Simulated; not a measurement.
# Geometry relaxation of YGa7N8 (part 1 of 2)

The run: geometry relaxation of YGa7N8 (defect cell, 16 atoms in the cell). Method and program: DFT PBE, scalar-relativistic, plane waves, PAW, no spin polarisation.

The structure derives from a Materials Project entry. It belongs to a series of runs on one base structure; here: Y on a Ga site (a), charge +0, atoms relaxed at the host's cell. Figures and captions count atoms from 1; the log counts them from 0 in places.

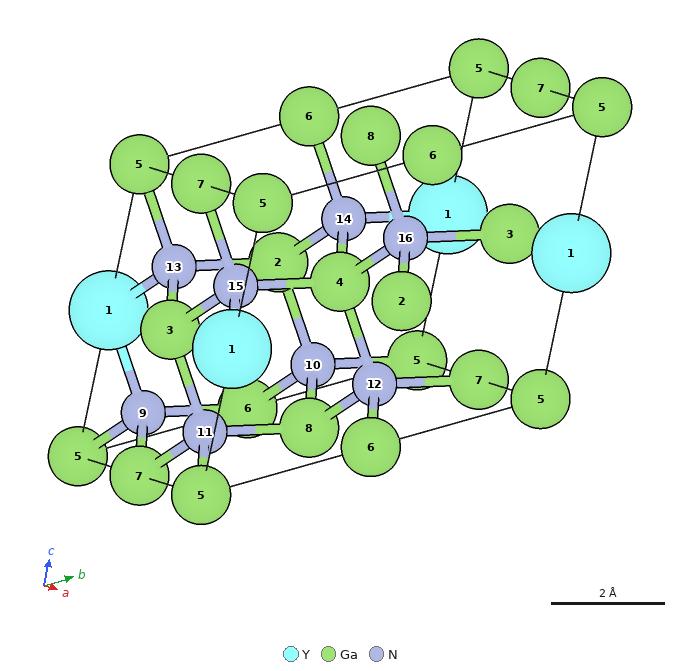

The structure as given in the input (ball-and-stick view of the cell of the calculation, seen slightly off an axis; atoms are numbered from 1 in the order of the input).

Summary

- outcome: converged
- electrons treated: 142
- free energy: −33409.0094 eV
- Fermi energy: 10.817 eV
- gap on the k-point mesh: 1.59 eV
- final volume: 188.20 Å³
- largest force (length of the vector) at the end: 0.003 eV/Å
- hardware: 4 threads of Arm Neoverse V1, 24 GiB of memory available, shared host
- wall time: 20 s (CPU time 72 s)
- peak memory: 0.69 GiB

Input
```yaml
crystal:
  lattice:
    - [0.0, 4.5484769843, -4.5484769843]
    - [4.5484769843, 4.5484769843, 0.0]
    - [4.5484769843, 0.0, -4.5484769843]
  atoms:
    - { symbol: "Y", position: [0.0, 0.0, 0.5] }
    - { symbol: Ga, position: [0.0, 0.5, 0.5] }
    - { symbol: Ga, position: [0.5, 0.0, 0.5] }
    - { symbol: Ga, position: [0.5, 0.5, 0.5] }
    - { symbol: Ga, position: [0.0, 0.0, 1.0] }
    - { symbol: Ga, position: [0.0, 0.5, 1.0] }
    - { symbol: Ga, position: [0.5, 0.0, 1.0] }
    - { symbol: Ga, position: [0.5, 0.5, 1.0] }
    - { symbol: "N", position: [0.125, 0.125, 0.125] }
    - { symbol: "N", position: [0.125, 0.625, 0.125] }
    - { symbol: "N", position: [0.625, 0.125, 0.125] }
    - { symbol: "N", position: [0.625, 0.625, 0.125] }
    - { symbol: "N", position: [0.125, 0.125, 0.625] }
    - { symbol: "N", position: [0.125, 0.625, 0.625] }
    - { symbol: "N", position: [0.625, 0.125, 0.625] }
    - { symbol: "N", position: [0.625, 0.625, 0.625] }
  host:
    lattice:
      - [0.0, 2.2742384922, 2.2742384922]
      - [2.2742384922, 0.0, 2.2742384922]
      - [2.2742384922, 2.2742384922, 0.0]
    atoms:
      - { symbol: Ga, position: [0.0, 0.0, 0.0] }
      - { symbol: "N", position: [0.75, 0.75, 0.75] }
basis:
  ecutwfc: 420
  xc_grid: 2
kpoints:
  mp_grid: { grid: [4, 4, 4], shift: [0.0, 0.0, 0.0] }
hamiltonian:
  xc: pbe
scf:
  occupations: { method: gaussian, width: 0.01 }
output:
  forces: true
  stress: false
  eigenvalues: true
  charged_corrections:
    defect_position: [0.0, 0.0, 0.5]
    epsilon: [[10.9988, 0.0, 0.0], [0.0, 10.9988, 0.0], [0.0, 0.0, 10.9988]]
  write_density: true
  write_potential: true
  elf: true
  volumetric_format: npy
relax:
  adjacent_minimum: "off"
  f_tol: 0.025
  max_steps: 45
```

Run as:
```bash
dft run input.yaml --threads 4 --pin off --max-ram 8192MiB --backend cpu --events-out ev --progress --plain --runs-dir out
```

Output
```
Engine: dft, aarch64-unknown-linux-gnu
Pseudopotentials: kind: paw
Pseudopotential: Y, paw, valence charge 11, recommended cutoff 420 eV (normal), Y.paw
Pseudopotential: Ga, paw, valence charge 13, recommended cutoff 420 eV (normal), Ga.paw
Pseudopotential: N, paw, valence charge 5, recommended cutoff 420 eV (normal), N.paw
Functional definition: PBE
  parameter kappa = 0.804
  parameter beta = 0.06672455060314922
  exchange = pbe_x(kappa = kappa, mu = beta*pi^2/3)
  correlation = pbe_c(beta = beta)
Crystal: 16 atoms, lattice volume = 188.204 Å³
Basis set: ecut = 420 eV, 3695 PW (Γ), exchange–correlation on 90×90×90 points (8 copies of the dense FFT grid, shifted against one another)
Bands: 87, of which v1, the nominal top of the filled ones, is band 71 counted from 1 (70 counted from 0)
Symmetry: 24 space group operations
Space group: F-43m (ITA 216), of the structure as read, at distance tolerance 5.7e-5 Å
k-points: 8 of 64 (time reversal used)
Non-local potential: Y, projectors of the file, l = 0: 3, l = 1: 2, l = 2: 2, l = 3: 1
Non-local potential: Ga, projectors of the file, l = 0: 2, l = 1: 2, l = 2: 3, l = 3: 1
Non-local potential: N, projectors of the file, l = 0: 2, l = 1: 2, l = 2: 1
PAW form: soft (Blöchl's): semilocal exchange-correlation on the pseudo side does not see the compensation charge
PAW one-centre angular grid: Y, 590 points (default); XC on 64 Gauss nodes
PAW one-centre angular grid: Ga, 590 points (default); XC on 64 Gauss nodes
PAW one-centre angular grid: N, 110 points (default); XC on 64 Gauss nodes
Initial density: superposition of atomic densities (neutral atoms: chi_scale 0, normalization atom), corrected by the library's trained network
Initial wavefunctions: pseudopotential atomic-orbital guess
Functional: x = pbe(κ = 0.804, μ = 0.2195149727645171), c = pbe(β = 0.06672455060314922)
SCF iter   1: F=—  HF=-33407.460310 eV  |F-HF|=—  |Δ(HF+E_count)|=         —  Δρ=2.35e-3  dr2=1.72e-2  ethr=1.77e-3  ⟨swp⟩=6.6  Hψ=2561  notcnv=0  defer=16
preconditioner: auto → Resta (q_TF=auto, 2.603 Å⁻¹)  ε∞=4.9  [insulator: Δε(μ)=1.571 eV  Ē_g=16.219 eV  σ=0.010 eV  W_gap=1.00  n_scr=58 (ndim 8)  ℏωp=32.0 eV  f_vac=0.000  D(μ)=0.00/eV (n_scr^D=0)  ε∞_Penn≈4.9]
SCF iter   2: F=—  HF=-33407.459720 eV  |F-HF|=—  |Δ(HF+E_count)|=   5.89e-4  Δρ=1.26e-3  dr2=5.27e-3  ethr=1.21e-5  ⟨swp⟩=2.0  Hψ=1238  notcnv=0  defer=77
SCF iter   3: F=—  HF=-33407.459949 eV  |F-HF|=—  |Δ(HF+E_count)|=   2.28e-4  Δρ=4.72e-4  dr2=5.36e-4  ethr=3.71e-6  ⟨swp⟩=2.9  Hψ=1211  notcnv=0  defer=77
SCF iter   4: F=—  HF=-33407.459920 eV  |F-HF|=—  |Δ(HF+E_count)|=   2.85e-5  Δρ=1.63e-4  dr2=6.21e-5  ethr=3.78e-7  ⟨swp⟩=2.0  Hψ=1178  notcnv=0  defer=77
iter 5 did not close the SCF: its close was put off for the readings that it lacked (scf_convergence_deferred on its scf_iter line)
SCF iter   5: F=-33407.459936 eV  HF=-33407.459940 eV  |F-HF|=3.60e-6  |Δ(HF+E_count)|=   1.98e-5  Δρ=8.32e-5  dr2=1.02e-5  ethr=4.37e-8  ⟨swp⟩=2.0  Hψ=1137  notcnv=0  defer=77
SCF iter   6: F=-33407.459943 eV  HF=-33407.459942 eV  |F-HF|=3.55e-7  |Δ(HF+E_count)|=   2.21e-6  Δρ=2.16e-5  dr2=6.30e-7  ethr=7.21e-9  ⟨swp⟩=12.2  Hψ=5372  notcnv=0
SCF 1 converged in 6 iterations: F = -33407.459943 eV  dr2 = 6.30e-7
  greatest PAW one-centre occupation: 0.995 electrons in one spin orbital (limit 2), on the Ga atom at site 1 (counted from 0), in its partial waves of l = 2
relax step   1: F+E_penalty+E_count = -33407.45994254 eV  Δ(F+E_penalty+E_count) = +0.000e0 eV  max|allowed force component| = 3.031e0 eV/Å  Δτ_max = 0.0000 Å  (6 SCF iters, dr2 threshold 1.56e-5 eV, accepted)
Initial density: handed on by an earlier stage of this run
Initial wavefunctions: those handed on with the density
iter 1 solved again at ethr=4.63e-4 eV; its pass at ethr=3.10e-3 eV (dr2=6.57e-1 eV) is discarded
SCF iter   1: F=—  HF=-33409.131730 eV  |F-HF|=—  |Δ(HF+E_count)|=         —  Δρ=1.71e-2  dr2=6.70e-1  ethr=4.63e-4  ⟨swp⟩=1.0  Hψ=2504  notcnv=0  defer=87
preconditioner: auto → Resta (q_TF=auto, 2.603 Å⁻¹)  ε∞=4.9  [insulator: Δε(μ)=1.499 eV  Ē_g=16.219 eV  σ=0.010 eV  W_gap=1.00  n_scr=58 (ndim 8)  ℏωp=32.0 eV  f_vac=0.001  D(μ)=0.00/eV (n_scr^D=0)  ε∞_Penn≈4.9]
SCF iter   2: F=—  HF=-33408.992548 eV  |F-HF|=—  |Δ(HF+E_count)|=   1.39e-1  Δρ=7.18e-3  dr2=1.05e-1  ethr=4.63e-4  ⟨swp⟩=2.4  Hψ=822  notcnv=0  defer=87
SCF iter   3: F=—  HF=-33408.969072 eV  |F-HF|=—  |Δ(HF+E_count)|=   2.35e-2  Δρ=2.64e-3  dr2=1.32e-2  ethr=7.38e-5  ⟨swp⟩=3.0  Hψ=865  notcnv=0  defer=87
SCF iter   4: F=—  HF=-33408.966077 eV  |F-HF|=—  |Δ(HF+E_count)|=   2.99e-3  Δρ=4.96e-4  dr2=5.75e-4  ethr=9.29e-6  ⟨swp⟩=3.5  Hψ=1019  notcnv=0  defer=82
SCF iter   5: F=—  HF=-33408.966021 eV  |F-HF|=—  |Δ(HF+E_count)|=   5.59e-5  Δρ=2.07e-4  dr2=9.00e-5  ethr=7.04e-8  ⟨swp⟩=14.8  Hψ=6459  notcnv=0
SCF iter   6: F=-33408.966018 eV  HF=-33408.966021 eV  |F-HF|=3.12e-6  |Δ(HF+E_count)|=   4.78e-7  Δρ=6.71e-5  dr2=7.61e-6  ethr=6.34e-8  ⟨swp⟩=11.4  Hψ=6325  notcnv=0
SCF 2 converged in 6 iterations: F = -33408.966018 eV  dr2 = 7.61e-6
  greatest PAW one-centre occupation: 0.995 electrons in one spin orbital (limit 2), on the Ga atom at site 6 (counted from 0), in its partial waves of l = 2
relax step   2: F+E_penalty+E_count = -33408.96601789 eV  Δ(F+E_penalty+E_count) = -1.506e0 eV  max|allowed force component| = 5.676e-1 eV/Å  Δτ_max = 0.1412 Å  (6 SCF iters, dr2 threshold 1.00e-4 eV, accepted)
SCF iter   1: F=—  HF=-33409.014774 eV  |F-HF|=—  |Δ(HF+E_count)|=         —  Δρ=3.83e-3  dr2=2.53e-2  ethr=1.37e-4  ⟨swp⟩=3.0  Hψ=1496  notcnv=0  defer=83
preconditioner: auto → Resta (q_TF=auto, 2.603 Å⁻¹)  ε∞=4.9  [insulator: Δε(μ)=1.560 eV  Ē_g=16.159 eV  σ=0.010 eV  W_gap=1.00  n_scr=58 (ndim 8)  ℏωp=32.0 eV  f_vac=0.001  D(μ)=0.00/eV (n_scr^D=0)  ε∞_Penn≈4.9]
SCF iter   2: F=—  HF=-33409.009331 eV  |F-HF|=—  |Δ(HF+E_count)|=   5.44e-3  Δρ=1.54e-3  dr2=4.14e-3  ethr=1.78e-5  ⟨swp⟩=2.4  Hψ=972  notcnv=0  defer=83
SCF iter   3: F=—  HF=-33409.008593 eV  |F-HF|=—  |Δ(HF+E_count)|=   7.38e-4  Δρ=6.53e-4  dr2=8.86e-4  ethr=2.91e-6  ⟨swp⟩=2.0  Hψ=830  notcnv=0  defer=83
SCF iter   4: F=—  HF=-33409.008409 eV  |F-HF|=—  |Δ(HF+E_count)|=   1.85e-4  Δρ=1.55e-4  dr2=1.43e-4  ethr=6.24e-7  ⟨swp⟩=2.0  Hψ=892  notcnv=0  defer=83
SCF iter   5: F=—  HF=-33409.008380 eV  |F-HF|=—  |Δ(HF+E_count)|=   2.85e-5  Δρ=1.08e-4  dr2=2.19e-5  ethr=1.01e-7  ⟨swp⟩=2.0  Hψ=1142  notcnv=0  defer=83
SCF iter   6: F=-33409.008371 eV  HF=-33409.008371 eV  |F-HF|=3.71e-7  |Δ(HF+E_count)|=   9.16e-6  Δρ=2.83e-5  dr2=1.25e-6  ethr=1.42e-8  ⟨swp⟩=15.4  Hψ=6686  notcnv=0
SCF 3 converged in 6 iterations: F = -33409.008371 eV  dr2 = 1.25e-6
relax step   3: F+E_penalty+E_count = -33409.00837133 eV  Δ(F+E_penalty+E_count) = -4.235e-2 eV  max|allowed force component| = 9.703e-2 eV/Å  Δτ_max = 0.0162 Å  (6 SCF iters, dr2 threshold 2.01e-5 eV, accepted)
SCF iter   1: F=—  HF=-33409.009441 eV  |F-HF|=—  |Δ(HF+E_count)|=         —  Δρ=6.76e-4  dr2=4.60e-4  ethr=5.92e-6  ⟨swp⟩=3.0  Hψ=1486  notcnv=0  defer=83
preconditioner: auto → Resta (q_TF=auto, 2.603 Å⁻¹)  ε∞=4.9  [insulator: Δε(μ)=1.592 eV  Ē_g=16.143 eV  σ=0.010 eV  W_gap=1.00  n_scr=58 (ndim 8)  ℏωp=32.0 eV  f_vac=0.001  D(μ)=0.00/eV (n_scr^D=0)  ε∞_Penn≈4.9]
SCF iter   2: F=—  HF=-33409.009339 eV  |F-HF|=—  |Δ(HF+E_count)|=   1.02e-4  Δρ=3.01e-4  dr2=1.00e-4  ethr=3.24e-7  ⟨swp⟩=2.1  Hψ=953  notcnv=0  defer=83
SCF iter   3: F=—  HF=-33409.009319 eV  |F-HF|=—  |Δ(HF+E_count)|=   2.04e-5  Δρ=1.17e-4  dr2=2.48e-5  ethr=7.06e-8  ⟨swp⟩=2.9  Hψ=1182  notcnv=0  defer=83
SCF iter   4: F=—  HF=-33409.009425 eV  |F-HF|=—  |Δ(HF+E_count)|=   1.07e-4  Δρ=2.78e-5  dr2=4.24e-6  ethr=1.75e-8  ⟨swp⟩=2.6  Hψ=1149  notcnv=0  defer=83
SCF iter   5: F=—  HF=-33409.009425 eV  |F-HF|=—  |Δ(HF+E_count)|=   7.10e-7  Δρ=1.42e-5  dr2=3.35e-7  ethr=2.99e-9  ⟨swp⟩=2.0  Hψ=1141  notcnv=0  defer=83
SCF iter   6: F=-33409.009425 eV  HF=-33409.009425 eV  |F-HF|=1.48e-8  |Δ(HF+E_count)|=   1.85e-7  Δρ=4.52e-6  dr2=3.26e-8  ethr=7.04e-11  ⟨swp⟩=12.6  Hψ=5219  notcnv=0
SCF 4 converged in 6 iterations: F = -33409.009425 eV  dr2 = 3.26e-8
  Residual-converged pass: ⟨swp⟩=1.0  Hψ=728  notcnv=0  max |occ|·‖R‖ = 7.0e-9 eV (tolerance 1.0e-8 eV)  dr2=3.26e-8  dr2_onsite=2.81e-8  max |Δocc| = 0.0e0
  greatest PAW one-centre occupation: 0.995 electrons in one spin orbital (limit 2), on the Ga atom at site 5 (counted from 0), in its partial waves of l = 2
relax step   4: F+E_penalty+E_count = -33409.00942460 eV  Δ(F+E_penalty+E_count) = -1.053e-3 eV  max|allowed force component| = 1.520e-3 eV/Å  Δτ_max = 0.0035 Å  (6 SCF iters, accepted)
```

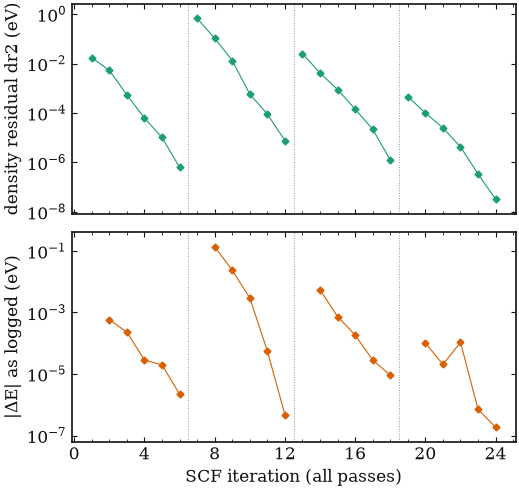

Convergence of the self-consistent field: density residual dr2 and size of the energy change against the SCF iteration. The dotted lines part the SCF passes of the relaxation: geometry steps, rejected trials and re-solves on a re-selected basis. The passes take 6, 6, 6 and 6 iterations.

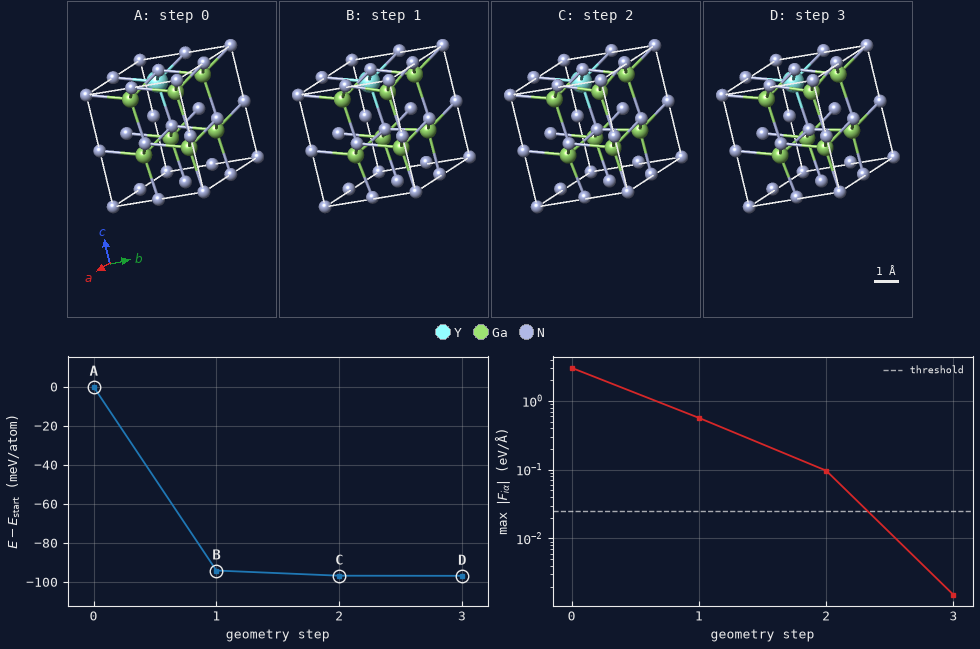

Frames of the relaxation (ball-and-stick view of the cell of the calculation (origin shifted), seen slightly off an axis) above the curves, on which the letters mark them (the first geometry is step 0 here and step 1 in the log).

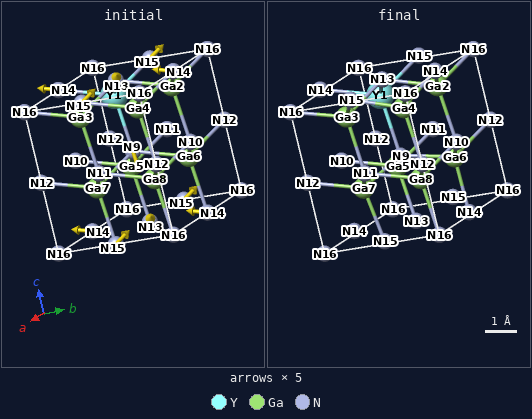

Before (left) and after (right) the relaxation, at one scale (ball-and-stick view of the cell of the calculation (origin shifted), seen slightly off an axis). The yellow arrows give the displacements, magnified 5 times. The largest moves, 0.15 Å, are those of N9, N13, N14 and N15. Largest moves by element: N 0.15 Å, Ga 0.02 Å. Y stays in place. The cell stays as it was. Among the contacts that change: Y1–N13 1.970 → 2.123 Å, Ga2–N13 1.970 → 1.914 Å, Ga2–N10 1.970 → 1.978 Å. Among the angles that change: N14–Ga4–N15 109.5° → 101.6°, Y1–N14–Ga2 109.5° → 105.5°, Ga2–N14–Ga4 109.5° → 113.1°. Over 3 geometry steps the energy falls by 96.8 meV per atom. Largest force component: 3 eV/Å at the start, 0.0015 eV/Å at the end. (Atoms are counted from 1 in the order of the input.)

```
SCF converged after 6 iterations
Free energy (F): -33409.009425 eV
Harris-Foulkes:  -33409.009425 eV  (|F-HF|=1.48e-8)
Internal energy: -33409.009425 eV  (E = F + TS)
E sigma→0 (E₀):  -33409.009425 eV
Fermi energy:    10.817184 eV
--- Per-component energies (eV) ---
  E_band       = -64.446826
  E_kinetic    = 2182.637925
  E_local      = -14518.083783  (includes V_loc(G=0)·N_el)
  E_nonlocal   = 3417.602343
  E_hartree    = 6604.795139
  E_xc         = -1141.078426
  E_vxc        = -1222.500634  (∫ρ·V_xc dr)
  E_paw        = -17795.284480  (= ΣΔE_a)
  E_vpaw       = -3133.696307  (= ΣTr[D̂ρ^β])
  E_aug_tail   = 0.000170  (compensation charges beyond the density's cutoff)
  E_ewald      = -12159.598312
  E_smearing   = -0.000000  (= −TS)
  E_closure    = 0.000000  (closes the sum)
  Σ components = -33409.009425   (vs F -33409.009425, Δ=0.00e0)
--- Forces (eV/Å), atoms counted from 1 ---
  atom   1  Y      0.00000000     0.00000000    -0.00000000
  atom   2  Ga     0.00000000     0.00000000    -0.00035626
  atom   3  Ga     0.00035626     0.00000000    -0.00000000
  atom   4  Ga     0.00000000    -0.00035626    -0.00000000
  atom   5  Ga     0.00000000     0.00035626     0.00000000
  atom   6  Ga    -0.00035626     0.00000000     0.00000000
  atom   7  Ga     0.00000000     0.00000000     0.00035626
  atom   8  Ga     0.00000000     0.00000000    -0.00000000
  atom   9  N      0.00071358    -0.00071358    -0.00071358
  atom  10  N     -0.00152047     0.00152047    -0.00152047
  atom  11  N      0.00152047     0.00152047     0.00152047
  atom  12  N     -0.00152047    -0.00152047     0.00152047
  atom  13  N     -0.00071358    -0.00071358     0.00071358
  atom  14  N      0.00071358     0.00071358     0.00071358
  atom  15  N     -0.00071358     0.00071358    -0.00071358
  atom  16  N      0.00152047    -0.00152047    -0.00152047
  max |Σ_I F_I| component: 2.47e-16 eV/Å
--- Band table (eV; the first three rows and the last of 8) ---
```
